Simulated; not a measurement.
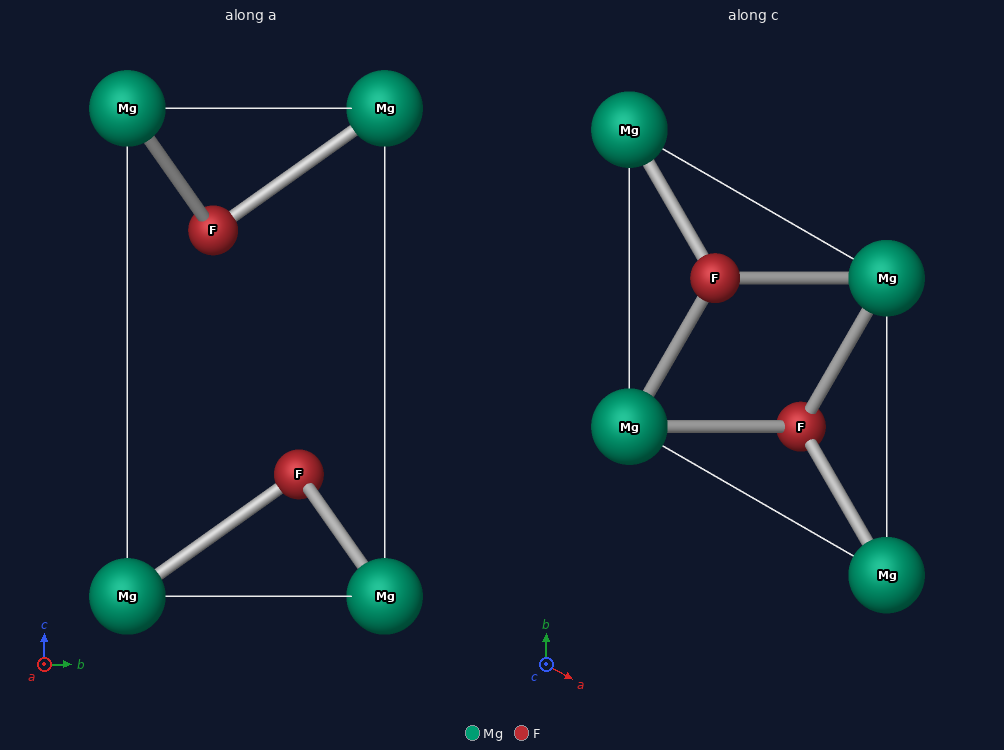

Ball-and-stick representation of a periodic structure, projected along the a axis and along the c axis. The simulation cell is drawn as a box.

Input used:
```yaml
crystal:
  lattice:
    - [2.9893479112, 0.0, 0.0]
    - [-1.4946739555, 2.5888512318, 0.0]
    - [0.0, 0.0, 4.9116302082]
  atoms:
    - { symbol: Mg, position: [0.0, 0.0, 0.0] }
    - { symbol: F, position: [0.3333333333, 0.6666666667, 0.25] }
    - { symbol: F, position: [0.6666666667, 0.3333333333, 0.75] }
basis:
  ecutwfc: 420
kpoints:
  mp_grid: { grid: [9, 9, 6] }
hamiltonian:
  xc: pbe
scf:
  occupations: { method: gaussian, width: 0.02 }
output:
  forces: true
  stress: true
  eigenvalues: true
  populations: true
  write_density: true
  write_potential: true
  elf: true
  volumetric_format: npy
```
Run as:
```sh
dft run input.yaml --threads 1 --pin off --max-ram 1331MiB --backend cpu --events-out ev --progress --plain --runs-dir out
```

Setup: DFT PBE, scalar-relativistic, plane waves, PAW; a kinetic-energy cutoff of 420 eV, k-point mesh 9×9×6, Gaussian smearing of 0.02 eV, no spin polarisation.

Does it come out as a metal, or with a gap?

An insulator at this level, with a gap of 6.14 eV on the k-mesh (the true edges may lie between mesh points, so the gap can be somewhat smaller).

Under what pressure is the structure?

The computed pressure is -7.1 GPa (stretched: it would shrink). The stress isn't hydrostatic: its largest component is 22.0 GPa in size.

The structure comes from a structure as deposited in the Crystallography Open Database, with elements exchanged, so it need not be a known form of the compound. The cell was then strained or its atoms displaced on purpose. A calculation with the program used it as input.

At this level of theory the cell isn't at rest (stretched, at -7 GPa and forces up to 2.4 eV/Å), so its distances can differ from those at equilibrium, the more so the softer the solid.

The PBE single point behind this (3 atoms in its input) took 4.5 s on one thread (processor not recorded). The program was a development build.
